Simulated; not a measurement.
The structure in question:

```cif
data_structure
_symmetry_space_group_name_H-M 'P 1'
_symmetry_Int_Tables_number 1
_cell_length_a 7.3951
_cell_length_b 7.3951
_cell_length_c 18.0016
_cell_angle_alpha 90.000
_cell_angle_beta 90.000
_cell_angle_gamma 120.000
_cell_volume 852.58
loop_
_atom_site_label
_atom_site_type_symbol
_atom_site_fract_x
_atom_site_fract_y
_atom_site_fract_z
_atom_site_occupancy
C1 C 0.55556 0.44444 0.40971 1
C2 C 0.55603 0.77758 0.40957 1
C3 C 0.55539 0.11046 0.40982 1
C4 C 0.88944 0.44428 0.40984 1
C5 C 0.88877 0.77712 0.40951 1
C6 C 0.88896 0.11118 0.40967 1
C7 C 0.22210 0.44380 0.40978 1
C8 C 0.22227 0.77780 0.40975 1
C9 C 0.22279 0.11098 0.40967 1
C10 C 0.44422 0.22167 0.40979 1
C11 C 0.44489 0.55517 0.40964 1
C12 C 0.44474 0.88902 0.40974 1
C13 C 0.77823 0.22183 0.40982 1
C14 C 0.77801 0.55563 0.40969 1
C15 C 0.77753 0.88835 0.40949 1
C16 C 0.11145 0.22238 0.40970 1
C17 C 0.11095 0.55499 0.40982 1
C18 C 0.11166 0.88857 0.40960 1
O1 O 0.99840 0.97192 0.59042 1
C19 C 0.82801 0.82931 0.59024 1
O2 O 0.65761 0.68675 0.59051 1
```

### Give a crystallographic description of this input.

The formula is C19O2. One cell contains 19 C, 2 O, 21 atoms in all. Each O is bonded to one C at 1.17 Å.

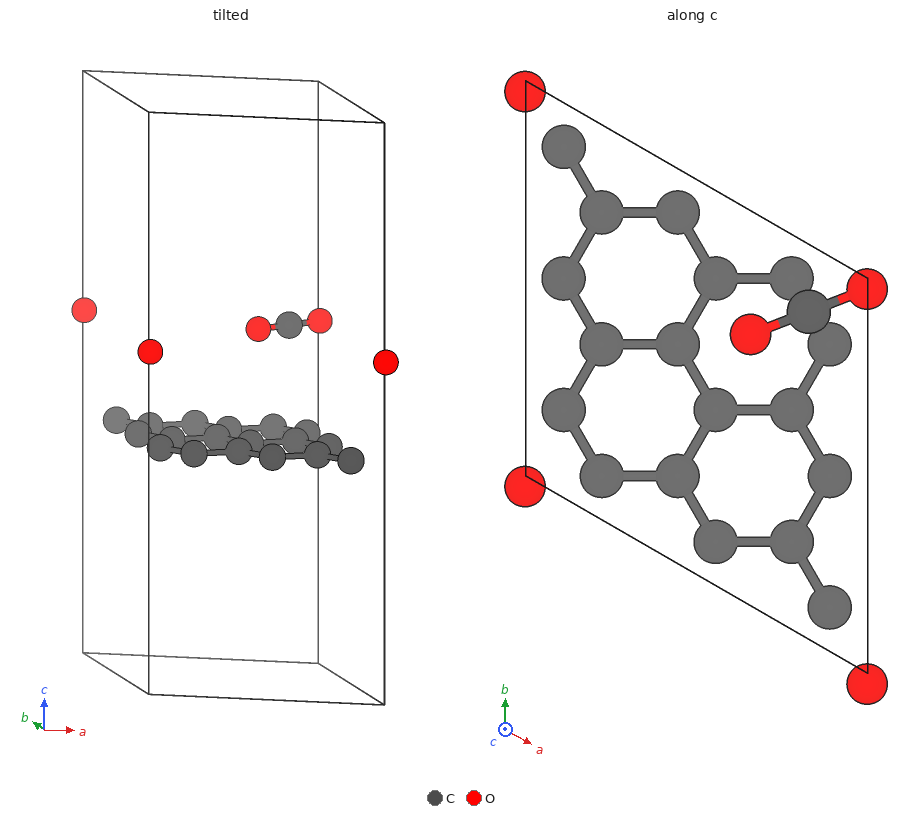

The image is a ball-and-stick drawing of a crystal, viewed slightly off an axis and along the c axis. The frame is the simulation cell; atoms at its boundary are shown with their periodic copies.

The initial geometry was a structure as deposited in the Crystallography Open Database, from which, or from its relaxed cell, a slab was cut and an adsorbate added. The atoms were relaxed in a fixed cell with DFT PBE+D3(BJ), scalar-relativistic, plane waves, PAW, but for one held in place.

The PBE+D3(BJ) relaxation behind this (21 atoms in its input) took 10 min of wall time on 2 threads of Arm Neoverse V1, with a peak memory of 1.2 GiB. Launch command: `dft run input.yaml --threads 2 --pin off --max-ram 6144MiB --backend cpu --events-out ev --progress --plain --runs-dir out`. The host was shared, and the program was a development build.
